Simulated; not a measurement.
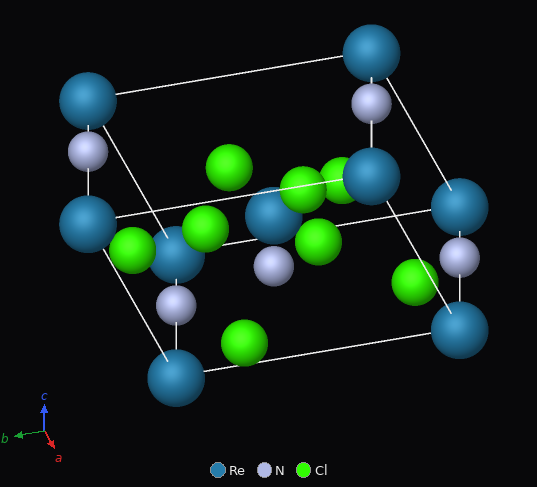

Structure drawing (spheres-only), viewed from a general direction. The wireframe shows the conventional unit cell.

ReNCl4, space group I4 (No. 79), a = 8.26 Å, b = 8.26 Å, c = 4.08 Å, α = 90.00°, β = 90.00°, γ = 90.00°.

Method used: unnamed code, DFT, PBE-D3(BJ), plane waves, PAW. It ran with a kinetic-energy cutoff of 420 eV, k-points about 0.28 Å⁻¹ apart, Fermi-Dirac smearing of 0.02 eV, no spin polarisation.

What does the calculation say: metal or gapped?

Answer. A semiconductor at this level, with a gap of 1.01 eV, indirect; the smallest direct gap is 1.23 eV.

It goes back to a structure listed in the Materials Project. The geometry was optimised with DFT, PBE-D3(BJ), plane waves, PAW.

Timing: the PBE-D3(BJ) relaxation behind this (6 atoms in its input) took 46 s of wall time on 4 threads of Arm Neoverse V2, with a peak memory of 0.52 GiB. The host was shared, so the time is rough. The program was a development build.
